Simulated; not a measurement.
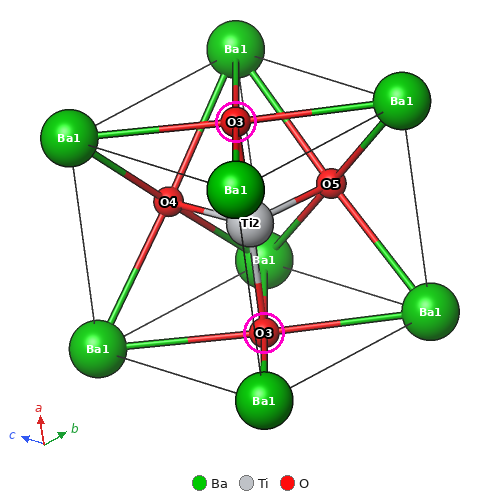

The system is BaTiO3 (Amm2, No. 38; 5 atoms in the cell); the picture shows the reference structure. Atom O3 is moved over a plane while all other atoms and the cell stay fixed (its periodic images move with it) (x along [1 0 0], y along [0 1 0], z along [0 0 1] of the conventional cell). The first coordinate is: shift of O3 along y; the second: shift of O3 along z. Grid: 5 × 5 points; 15 points were computed and 10 follow by symmetry. Points are written as (first, second). Energies: eV per cell, counted from the lowest grid point. Theory: DFT PBE+U, scalar-relativistic, plane waves, PAW. Settings: cutoff 420 eV, k-mesh 6×6×6, gaussian smearing 0.05 eV, U_eff Ti 4 eV, no spin polarisation.

Its coordinates:

```yaml
crystal:
  lattice:
    - [4.00822, 0.00000, 0.00000]
    - [0.00000, 2.87328, 2.88592]
    - [0.00000, -2.87328, 2.88592]
  atoms:
    - { symbol: Ba, position: [0.00000, 0.00808, 0.00808] }
    - { symbol: Ti, position: [0.50000, 0.51971, 0.51971] }
    - { symbol: O, position: [0.00000, 0.49163, 0.49163] }
    - { symbol: O, position: [0.50000, 0.49381, 0.98300] }
    - { symbol: O, position: [0.50000, 0.98300, 0.49381] }
```

Range: shift of O3 along y from −0.450 to 0.450 Å; shift of O3 along z from −0.450 to 0.450 Å.

**What landscape does the calculation give?**

The lowest grid point is at (0.000 Å, 0.000 Å). No other kind of well shows on this grid. The highest grid point, (−0.450 Å, −0.450 Å), lies 1.17 eV above the lowest. Near the minimum the well is nearly round, with a curvature of about 4.9 eV/Å².

```tsv
shift of O3 along z ↓, shift of O3 along y →	−0.450	−0.225	0.000	0.225	0.450
0.450	1.05	0.63	0.51	0.63	1.05
0.225	0.69	0.26	0.13	0.26	0.69
0.000	0.56	0.13	0.00	0.13	0.56
−0.225	0.69	0.27	0.14	0.27	0.69
−0.450	1.17	0.78	0.66	0.78	1.17
```

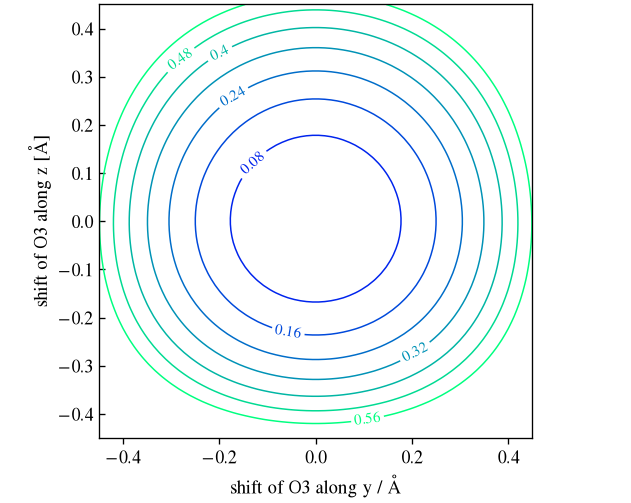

Drawn: contour lines labelled in eV (none above 0.56). Between grid points the surface is interpolated.
